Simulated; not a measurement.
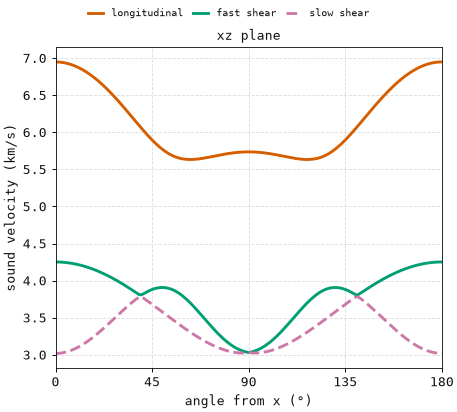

Plotted: sound velocities against the direction of travel in the xz plane, from the elastic constants and the density for LiScS₂, space group R-3m (No. 166).

Structure:
```xyz
4
Lattice="1.8472 1.0665 6.0874 -1.8472 1.0665 6.0874 0.0000 -2.1329 6.0874" Properties=species:S:1:pos:R:3 pbc="T T T"
Li    0.0000    0.0000    0.0000
Sc    0.0000    0.0000    9.1311
S     0.0000    0.0000   13.7555
S     0.0000    0.0000    4.5067
```

How it was computed, with an electronic-structure code: elastic stress-strain coefficients at zero temperature from small strains of the given cell, Voigt order xx yy zz yz xz xy, Cartesian axes of the cell vectors; plane waves with PAW datasets, Γ-centred k mesh. Level: PBE, no spin polarisation.

```csv
setting,value
wave cutoff,420 eV
k mesh,9×9×9
occupations,fixed
ions,relaxed
strain amplitude,0.002
```

How fast does sound travel along the Cartesian axes?

Answer. Along x the longitudinal wave runs at 6.95 km/s and the transverse ones at 4.25 and 3.02 km/s; along y the longitudinal wave runs at 6.95 km/s and the transverse ones at 4.24 and 3.03 km/s; along z the longitudinal wave runs at 5.74 km/s and the transverse ones at 3.03 and 3.03 km/s; along x + y they run at 6.95, 4.25 and 3.02 km/s (density 2.68 g/cm³).

Keep in mind: odd k mesh can miss points on the zone edge.

Time and hardware: the PBE elastic-constant run behind this (4 atoms in its input) needed 4.6 min of wall time on one thread (processor not recorded). The program was a development build.
